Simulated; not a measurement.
**La3ScTa4O16: density, localisation and related maps**

```
La Sc Ta O
1.0
     3.86874   -0.05800   -5.52718
     3.87384    0.06129    5.53076
    -1.93884   -7.60310   -0.08239
La Sc Ta O
3 1 4 16
Direct
  0.04096 0.80715 0.67753
  0.49973 0.32532 0.64300
  0.92996 0.22619 0.35224
  0.45731 0.76748 0.42067
  0.89868 0.68675 0.17924
  0.39634 0.19166 0.17550
  0.07313 0.34524 0.83051
  0.58078 0.84352 0.84347
  0.09773 0.67209 0.38467
  0.52011 0.09020 0.37334
  0.10536 0.14746 0.60237
  0.65366 0.70618 0.61092
  0.33887 0.40596 0.33935
  0.73976 0.82388 0.30702
  0.88070 0.40542 0.64933
  0.42859 0.94783 0.66312
  0.70225 0.39315 0.19297
  0.10136 0.98501 0.17529
  0.30978 0.57502 0.76624
  0.85303 0.08428 0.86756
  0.05429 0.53692 0.02445
  0.47213 0.95844 0.02769
  0.72627 0.66714 0.94296
  0.29951 0.25125 0.94605
```

These are results of an electronic-structure code, DFT PBE, scalar-relativistic, plane waves, PAW, not measurements.

The density is the valence pseudo-density of a PAW calculation; it isn't the true density close to the nuclei.

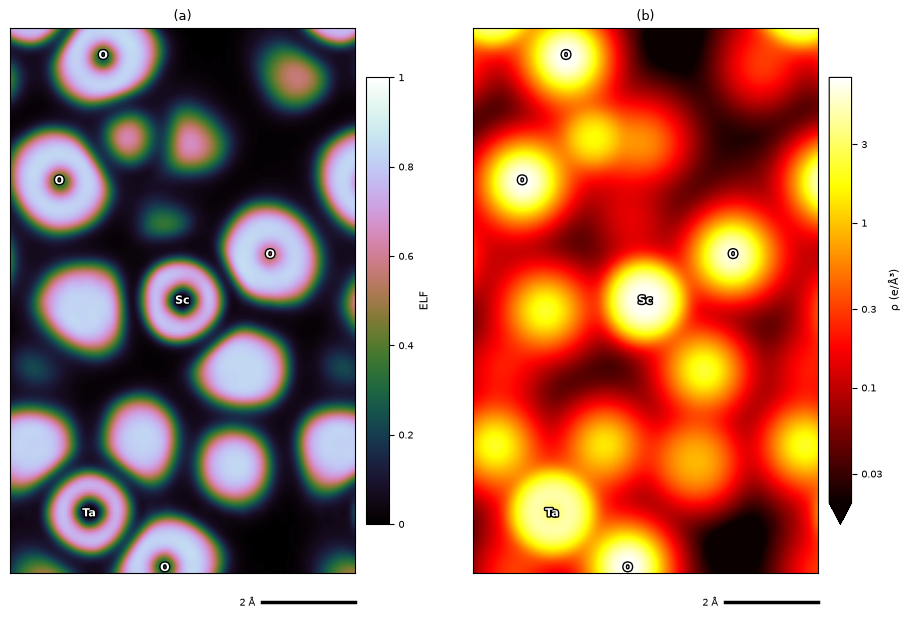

Figure 1. (a) electron localisation function; (b) valence electron density on the (011) plane of the calculation cell.

> What does the map show?

Atoms in the plane: Sc, Ta and O.
Atoms just off the plane (Ta, 0.8 Å away and O, 0.6 Å away) can leave unmarked features too.
Ta–O (2.01 Å): ρ at the midpoint is about 0.83 e/Å³; the ELF peaks at about 0.80 in the valence shell of O, 0.6 Å from its nucleus, and drops to about 0.20 between the two atoms: no shared electron pair shows on this line.
Between the atoms the lowest density in this plane is 0.01 e/Å³.
The features right at Sc and Ta lie inside the PAW spheres, where the map follows smoothed inner orbitals and isn't to be read closely.

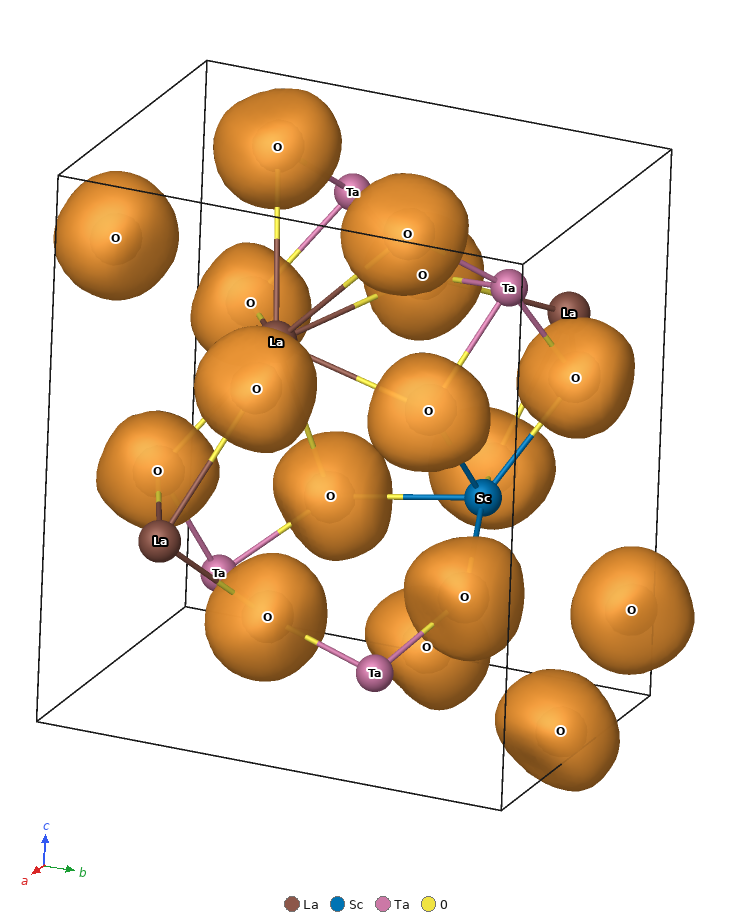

Figure 2. Isosurface of the ELF at 0.7 (orange), seen slightly off an axis. Core shells and regions of very low density are left out. Sticks mark near contacts.

> Describe the localisation domains.

The ELF exceeds this value in 16 regions wrapped around O (the valence shell of each), counted in one cell of 24 atoms. Regions shared between cells count once.


Ta–O (1.88 Å): the ELF peaks at about 0.80 in the valence shell of O, 0.5 Å from its nucleus, and drops to about 0.25 between the two atoms (no localised pair shows between them). Sc–O (2.06 Å): the ELF peaks at about 0.85 in the valence shell of O, 0.6 Å from its nucleus, and is about 0.20 at the midpoint (no shared electron pair shows on this line).

> Does the calculation give a band gap?

It is gapped, with a Kohn–Sham gap of 3.4 eV on the k-point mesh (the band edges may lie off the mesh, which would make the gap smaller).

Run time: the PBE cell relaxation behind this (24 atoms in its input) needed 47 s (wall time) on 8 threads of Arm Neoverse V2, with a peak memory of 1.7 GiB. Launch command: `dft run input.yaml --threads 8 --pin off --max-ram 14336MiB --backend cpu --events-out ev --progress --plain --runs-dir out`. The host was shared, so the time is rough. The program was a development build.
